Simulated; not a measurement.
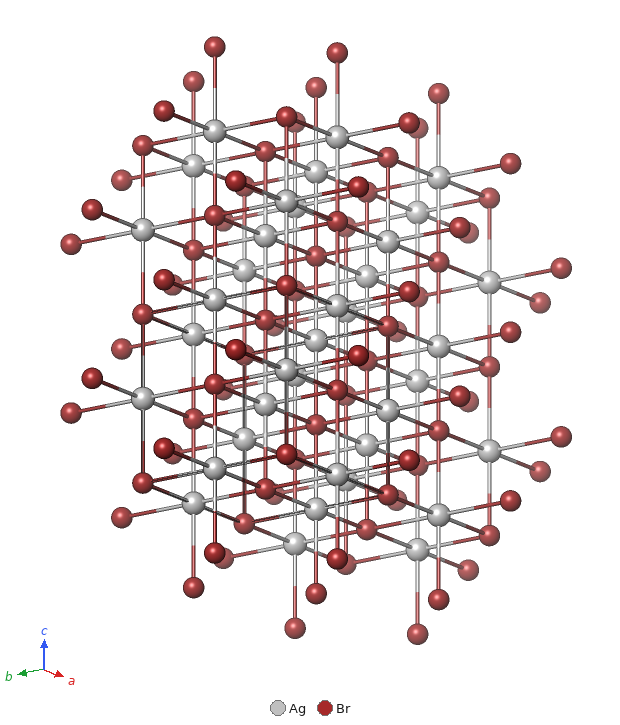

Drawn in the ball-and-stick manner and seen from a general direction. Shown are 2×1×2 repeats of the conventional unit cell, one of them outlined in solid lines. Some neighbours outside the box are added. Cell: a = 5.753 Å, b = 5.753 Å, c = 5.753 Å, α = 90.00°, β = 90.00°, γ = 90.00°.

Describe the crystal.

Its composition is AgBr. The lattice is face-centred cubic and the space group Fm-3m (No. 225). The structure is of the kind named rock salt (NaCl type). Counting shared atoms by their share gives 4 Ag, 4 Br, or 8 atoms. Each Ag has six Br in an octahedral arrangement at about 2.9 Å. Each Br atom is coordinated by six Ag in an octahedral arrangement at about 2.9 Å. The bonds build a three-dimensional framework.

The structure was taken from a structure as deposited in the Crystallography Open Database. The cell was then strained or its atoms displaced on purpose. It went into a calculation with the program.

Cost: the PBE phonon run behind this needed 52 s on one thread of Intel Xeon Platinum 8259CL (Skylake/Cascade Lake), with a peak memory of 0.6 GiB. The host was shared with other jobs. The program was a development build.
